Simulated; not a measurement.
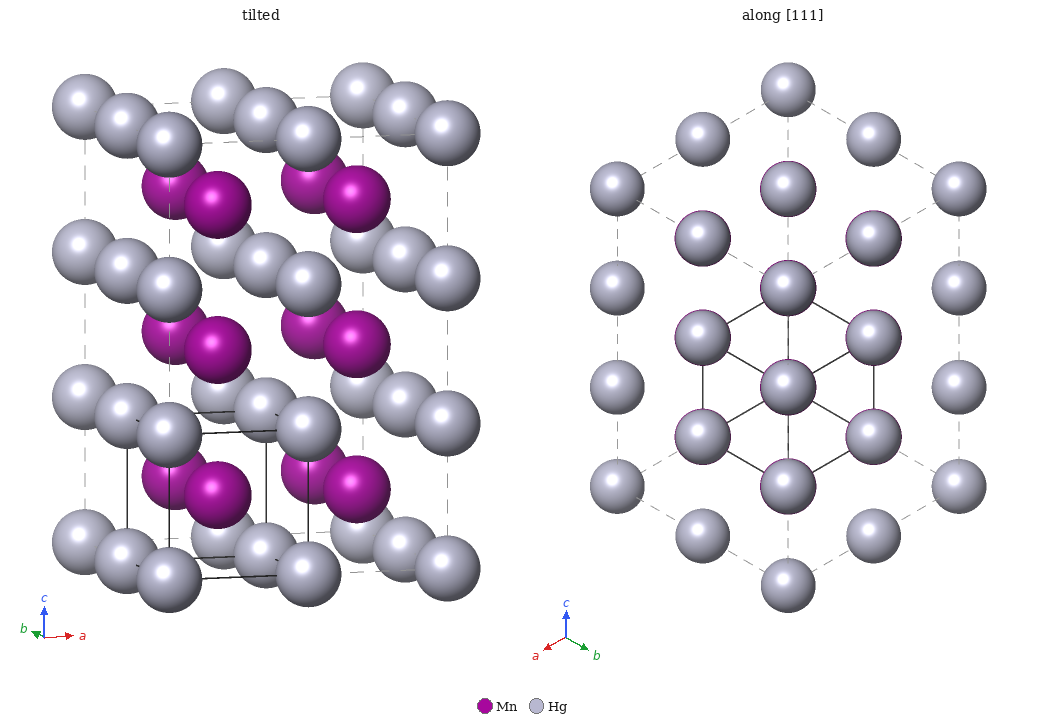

The figure gives a spheres-only picture of the atoms, viewed slightly off an axis and along [111]. The unit cell (solid box) is repeated to 2×2×3 cells. Cell: a = 3.288 Å, b = 3.288 Å, c = 3.313 Å, α = 90.00°, β = 90.00°, γ = 90.00°.

What can be read from this drawing?

- Its composition is MnHg.
- Strictly the space group is P4/mmm (No. 123, within 0.01 Å). It is a distorted form of a primitive cubic structure, space group Pm-3m (No. 221) within 0.25 Å: caesium chloride (CsCl, B2) type.
- In the cell are 1 Mn, 1 Hg, which makes 1 formula unit.
- The Mn atoms are each bonded to eight Hg in a cubic arrangement at about 2.9 Å. Each Hg has eight Mn in a cubic arrangement at about 2.9 Å.

The cell started as a structure as deposited in the Crystallography Open Database. Earlier steps of the study may have refined or changed the cell and positions. It went into a calculation with the program.

Timing: a run of the PBEsol single point behind this (2 atoms in its input) needed 40 s on one thread of Arm Neoverse V1, with a peak memory of 0.6 GiB. The host was shared with other jobs. The program was a development build.
